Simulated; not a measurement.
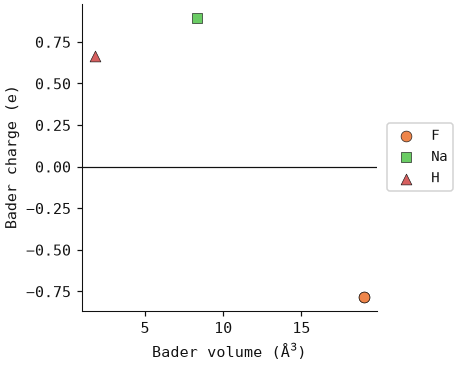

Simulated data, not a measurement (program: the program).

Bader charges of the atoms (positive: electrons lost), against the volumes of their basins.

Input of the run:

```
crystal:
  lattice:
    - [1.19952, -3.292958, 0.0]
    - [0.0, 1.864945, -2.967221]
    - [3.920223, 3.292958, 0.0]
  atoms:
    - { symbol: Na, position: [0.0, 0.0, 0.0] }
    - { symbol: H, position: [0.5, 0.5, 0.5] }
    - { symbol: F, position: [0.41, 0.59, 0.23] }
    - { symbol: F, position: [0.59, 0.41, 0.77] }
  symmetry: { tolerance: 0.0003 }
kpoints:
  mp_grid: { grid: [9, 9, 9], shift: [0, 0, 0] }
magnetization:
  spin_polarized: false
scf:
  occupations: { method: fermi_dirac }
  lower_state_search: "off"
  max_iter: 200
hamiltonian:
  pseudopotentials: { kind: paw }
  xc: pbe
basis:
  ecutwfc: 420
  fft_grid_basis: typed
output:
  forces: true
  stress: true
  eigenvalues: true
  bader: true
  populations: true
  elf: true
  write_potential: true
  volumetric_format: npy
  dos:
    e_range: [-12, 8]
    de: 0.05
    projected: { site_lists: { F: [F], H: [H], Na: [Na] } }
checkpoint:
  read: saved_state
```

### What are the charges by element?

The Bader charges are Na +0.90 e, H +0.67 e and F −0.78 e. Summed over the cell, Na gives up most (0.9 e) and F takes most (1.6 e).

### Which atoms take the most room?

F has the largest basins, 19.0 Å³ on average, and H the smallest, 1.8 Å³.

The atoms aren't at rest in this cell (largest force 2.4 eV/Å), so the relaxed material can differ.

Cost: the run behind this (4 atoms in its input) took 28 s on one thread (processor not recorded). The program was a development build.
